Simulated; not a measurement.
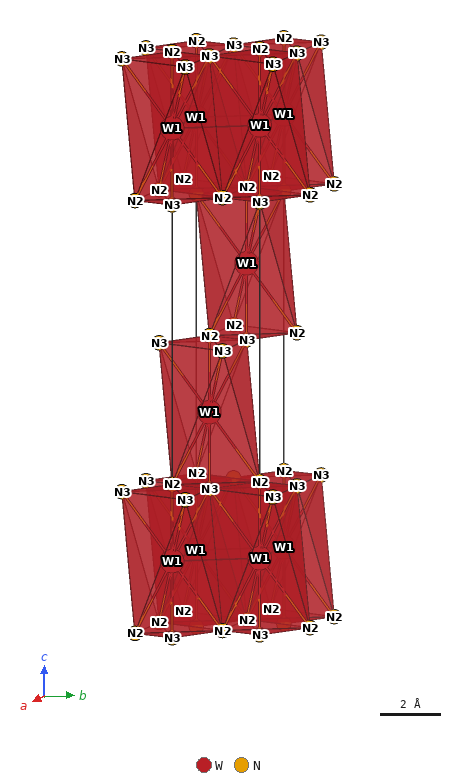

Fig. 1: The input geometry of run A (polyhedral view of the cell 3 times as large as that of the calculation, set on its symmetry axes, seen slightly off an axis; polyhedra are completed across the faces of the cell; atoms are numbered from 1 in the order of the input).

**WN2: one change and its effect**

System: WN2 (R-3m, 3 atoms in the cell).
Method of run A: DFT LDA, scalar-relativistic, plane waves, PAW, no spin polarisation.

The structure derives from an entry of the Crystallography Open Database. Text and figures count atoms from 1; the logs count them from 0 in places.

**The input, run A**
```yaml
crystal:
  lattice:
    - [1.5254383114, 0.8807122198, 4.9053365431]
    - [-1.5254383114, 0.8807122198, 4.9053365431]
    - [0.0, -1.7614244395, 4.9053365431]
  atoms:
    - { symbol: W, position: [0.0, 0.0, 0.0] }
    - { symbol: "N", position: [0.177, 0.177, 0.177] }
    - { symbol: "N", position: [0.823, 0.823, 0.823] }
basis:
  ecutwfc: 420
kpoints:
  mp_grid: { grid: [24, 24, 24] }
hamiltonian:
  xc: lda
scf:
  occupations: { method: gaussian, width: 0.15 }
output:
  forces: true
  stress: true
  eigenvalues: true
```

Launched with:
```bash
dft run input.yaml --threads 1 --pin off --max-ram 2560MiB --backend cpu --events-out ev --progress --plain --runs-dir out
```

Hardware: 1 thread of Intel Xeon (Granite Rapids), 32 GiB of memory available, shared host.

**Output, shortened to warnings, some set-up lines, iterations and results (run A)**
```
Basis set: ecut = 420 eV, 773 PW (Γ), FFT grids on a1−a3, a2−a3, a3
Symmetry: 12 space group operations
k-points: 1313 of 13824
Initial density: superposition of atomic densities (neutral atoms: chi_scale 0, normalization atom), corrected by the library's trained network
[...]
SCF iter   1: F=—  HF=-10869.087284 eV  |F-HF|=—  |Δ(HF+E_count)|=         —  Δρ=2.07e-2  dr2=3.44e-1  ethr=1.77e-3  ⟨swp⟩=5.0  Hψ=92311  notcnv=0
SCF iter   2: F=—  HF=-10869.072270 eV  |F-HF|=—  |Δ(HF+E_count)|=   1.50e-2  Δρ=1.42e-2  dr2=2.12e-1  ethr=1.44e-3  ⟨swp⟩=1.0  Hψ=31513  notcnv=0
SCF iter   3: F=—  HF=-10869.051684 eV  |F-HF|=—  |Δ(HF+E_count)|=   2.06e-2  Δρ=2.61e-3  dr2=1.57e-3  ethr=8.85e-4  ⟨swp⟩=1.1  Hψ=21318  notcnv=0
SCF iter   4: F=—  HF=-10869.051309 eV  |F-HF|=—  |Δ(HF+E_count)|=   3.75e-4  Δρ=6.45e-4  dr2=1.53e-4  ethr=6.54e-6  ⟨swp⟩=2.5  Hψ=34001  notcnv=0
SCF iter   5: F=—  HF=-10869.051287 eV  |F-HF|=—  |Δ(HF+E_count)|=   2.22e-5  Δρ=7.92e-5  dr2=2.42e-6  ethr=6.38e-7  ⟨swp⟩=2.1  Hψ=30069  notcnv=0
SCF iter   6: F=—  HF=-10869.051287 eV  |F-HF|=—  |Δ(HF+E_count)|=   2.99e-7  Δρ=2.13e-5  dr2=1.44e-7  ethr=1.01e-8  ⟨swp⟩=2.7  Hψ=36048  notcnv=0
SCF iter   7: F=-10869.051287 eV  HF=-10869.051287 eV  |F-HF|=2.02e-9  |Δ(HF+E_count)|=   1.94e-8  Δρ=4.61e-6  dr2=1.97e-9  ethr=4.17e-10  ⟨swp⟩=4.4  Hψ=70868  notcnv=0
SCF 1 converged in 7 iterations: F = -10869.051287 eV  dr2 = 1.97e-9
SCF converged after 7 iterations
Free energy (F): -10869.051287 eV
Harris-Foulkes:  -10869.051287 eV  (|F-HF|=2.02e-9)
Internal energy: -10869.019481 eV  (E = F + TS)
E sigma→0 (E₀):  -10869.035384 eV
Entropy (-TS):   -0.031806 eV (-10.602 meV/atom)
Fermi energy:    11.584558 eV
--- Per-component energies (eV) ---
  E_band       = -204.555598
  E_kinetic    = 680.057754
  E_local      = -1205.703923  (includes V_loc(G=0)·N_el)
  E_nonlocal   = 104.243052
  E_hartree    = 379.878155
  E_xc         = -374.126400
  E_vxc        = -378.111609  (∫ρ·V_xc dr)
  E_paw        = -8540.800496  (= ΣΔE_a)
  E_vpaw       = -164.797977  (= ΣTr[D̂ρ^β])
  E_aug_tail   = 0.000065  (compensation charges beyond the density's cutoff)
  E_ewald      = -1913.010930
  E_core_change = 0.443241  (= ΣΔE_core)
  E_smearing   = -0.031806  (= −TS)
  E_closure    = 0.000000  (closes the sum)
  Σ components = -10869.051287   (vs F -10869.051287, Δ=0.00e0)
--- Forces (eV/Å), atoms counted from 1 ---
  atom   1  W     -0.00000000     0.00000000    -0.00000000
  atom   2  N      0.00000000    -0.00000000    -0.90268081
  atom   3  N      0.00000000     0.00000000     0.90268081
  max |Σ_I F_I| component: 2.22e-16 eV/Å
--- Stress (GPa, compression-positive) ---
      -30.159154       0.000000      -0.000000
        0.000000     -30.159154      -0.000000
        0.000000      -0.000000     -44.558446
  P = ⅓ Tr σ = -34.9589 GPa (-349.589 kbar)
```

Run B used a changed input.

**The two runs side by side**

| quantity | run A | run B |
| --- | --- | --- |
| outcome | converged | converged |
| free energy per atom (eV) | −3623.0171 | −3621.8569 |
| energy per atom, smearing taken to zero (eV) | −3623.0118 | −3621.8518 |
| gap on the mesh (eV) | 0.00 | 0.00 |
| pressure (GPa) | −34.96 | −33.94 |
| largest force (eV/Å) | 0.903 | 0.695 |
| SCF iterations | 7 | 12 |
| irreducible k-points | 1313 | 1313 |
| plane waves at Γ | 773 | 773 |
| wall time (shared host) | 24 s | 50 s |

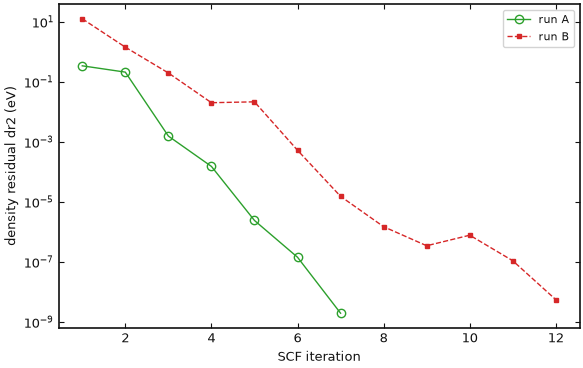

Fig. 2: Convergence of the two runs: density residual dr2 against the SCF iteration. Run A takes 7 iterations in all, and run B takes 12.

Which change of the input explains these differences?

The change (lines with − go, lines with + come):
```diff
+  hubbard: { sites: [{ species: W, l: d, u_eff: 3.0 }], double_counting: fll }
```

The total energies belong to different models, so their difference says nothing on which is more stable or more accurate. The pressure goes from −34.96 to −33.94 GPa. The largest force goes from 0.903 to 0.695 eV/Å. The SCF takes 12 iterations against 7. On the same kind of shared host run B took about 2.1 times as long. The two runs start from different initial densities, which also moves the count.

**Output, shortened to warnings, some set-up lines, iterations and results (run B)**
```
Basis set: ecut = 420 eV, 773 PW (Γ), FFT grids on a1−a3, a2−a3, a3
Symmetry: 12 space group operations
k-points: 1313 of 13824
Initial density: superposition of atomic densities (chi_scale 0.1, normalization cell, long waves of neutral atoms under a Hubbard term (reshape's long-wave potential 0.08 eV rms, cloud 2.33 Å wide))
[...]
SCF iter   1: F=—  HF=-10866.859126 eV  |F-HF|=—  |Δ(HF+E_count)|=         —  Δρ=1.05e-1  dr2=1.27e1  ethr=3.10e-3  ⟨swp⟩=5.0  Hψ=91790  notcnv=0
SCF iter   2: F=—  HF=-10865.894007 eV  |F-HF|=—  |Δ(HF+E_count)|=   9.65e-1  Δρ=6.35e-2  dr2=1.44e0  ethr=3.10e-3  ⟨swp⟩=2.0  Hψ=47198  notcnv=0
SCF iter   3: F=—  HF=-10865.554651 eV  |F-HF|=—  |Δ(HF+E_count)|=   3.39e-1  Δρ=1.59e-2  dr2=1.99e-1  ethr=3.10e-3  ⟨swp⟩=2.9  Hψ=50462  notcnv=0
SCF iter   4: F=—  HF=-10865.557497 eV  |F-HF|=—  |Δ(HF+E_count)|=   2.85e-3  Δρ=8.42e-3  dr2=2.03e-2  ethr=8.29e-4  ⟨swp⟩=1.0  Hψ=21316  notcnv=0
SCF iter   5: F=—  HF=-10865.569338 eV  |F-HF|=—  |Δ(HF+E_count)|=   1.18e-2  Δρ=4.77e-3  dr2=2.17e-2  ethr=8.45e-5  ⟨swp⟩=2.3  Hψ=31098  notcnv=0
SCF iter   6: F=—  HF=-10865.570466 eV  |F-HF|=—  |Δ(HF+E_count)|=   1.13e-3  Δρ=9.72e-4  dr2=5.28e-4  ethr=8.45e-5  ⟨swp⟩=1.1  Hψ=27757  notcnv=0
SCF iter   7: F=—  HF=-10865.570717 eV  |F-HF|=—  |Δ(HF+E_count)|=   2.50e-4  Δρ=2.18e-4  dr2=1.54e-5  ethr=2.20e-6  ⟨swp⟩=1.6  Hψ=24905  notcnv=0
SCF iter   8: F=—  HF=-10865.570730 eV  |F-HF|=—  |Δ(HF+E_count)|=   1.31e-5  Δρ=9.09e-5  dr2=1.50e-6  ethr=6.44e-8  ⟨swp⟩=2.3  Hψ=31900  notcnv=0
SCF iter   9: F=—  HF=-10865.570732 eV  |F-HF|=—  |Δ(HF+E_count)|=   2.35e-6  Δρ=3.41e-5  dr2=3.48e-7  ethr=6.25e-9  ⟨swp⟩=2.0  Hψ=31858  notcnv=0
SCF iter  10: F=—  HF=-10865.570732 eV  |F-HF|=—  |Δ(HF+E_count)|=   1.58e-7  Δρ=3.01e-5  dr2=7.82e-7  ethr=4.17e-10  ⟨swp⟩=5.0  Hψ=75767  notcnv=0
SCF iter  11: F=—  HF=-10865.570732 eV  |F-HF|=—  |Δ(HF+E_count)|=   5.96e-8  Δρ=1.14e-5  dr2=1.10e-7  ethr=1.45e-9  ⟨swp⟩=1.1  Hψ=21097  notcnv=0
SCF iter  12: F=-10865.570732 eV  HF=-10865.570732 eV  |F-HF|=4.81e-9  |Δ(HF+E_count)|=   9.09e-9  Δρ=2.80e-6  dr2=5.55e-9  ethr=4.17e-10  ⟨swp⟩=3.6  Hψ=57878  notcnv=0
SCF 1 converged in 12 iterations: F = -10865.570732 eV  dr2 = 5.55e-9
SCF converged after 12 iterations
Free energy (F): -10865.570732 eV
Harris-Foulkes:  -10865.570732 eV  (|F-HF|=4.81e-9)
Internal energy: -10865.540309 eV  (E = F + TS)
E sigma→0 (E₀):  -10865.555521 eV
Entropy (-TS):   -0.030423 eV (-10.141 meV/atom)
Fermi energy:    11.708080 eV
--- Per-component energies (eV) ---
  E_band       = -204.882162
  E_kinetic    = 680.216613
  E_local      = -1205.217156  (includes V_loc(G=0)·N_el)
  E_nonlocal   = 104.097589
  E_hartree    = 379.647537
  E_xc         = -374.209032
  E_vxc        = -378.224914  (∫ρ·V_xc dr)
  E_hubbard    = 3.305638  (on-site DFT+U / exact-exchange correction)
  E_vhub       = -0.255925  (the Hubbard potential's part of the band-sum identity)
  E_paw        = -8540.813876  (= ΣΔE_a)
  E_vpaw       = -164.793750  (= ΣTr[D̂ρ^β])
  E_aug_tail   = 0.000066  (compensation charges beyond the density's cutoff)
  E_ewald      = -1913.010930
  E_core_change = 0.443241  (= ΣΔE_core)
  E_smearing   = -0.030423  (= −TS)
  E_closure    = 0.000000  (closes the sum)
  Σ components = -10865.570732   (vs F -10865.570732, Δ=0.00e0)
--- Forces (eV/Å), atoms counted from 1 ---
  atom   1  W     -0.00000000     0.00000000    -0.00000000
  atom   2  N      0.00000000    -0.00000000    -0.69543256
  atom   3  N      0.00000000     0.00000000     0.69543256
  max |Σ_I F_I| component: 3.33e-16 eV/Å
--- Stress (GPa, compression-positive) ---
      -26.332421       0.000000       0.000000
        0.000000     -26.332421      -0.000000
        0.000000      -0.000000     -49.161667
  P = ⅓ Tr σ = -33.9422 GPa (-339.422 kbar)
Occupation matrices written to [file]
```

For both runs: Spin–orbit coupling is left out, which matters for W. For run A: The cell is under a tension of 35 GPa at this level, so it is not at its volume of zero pressure.
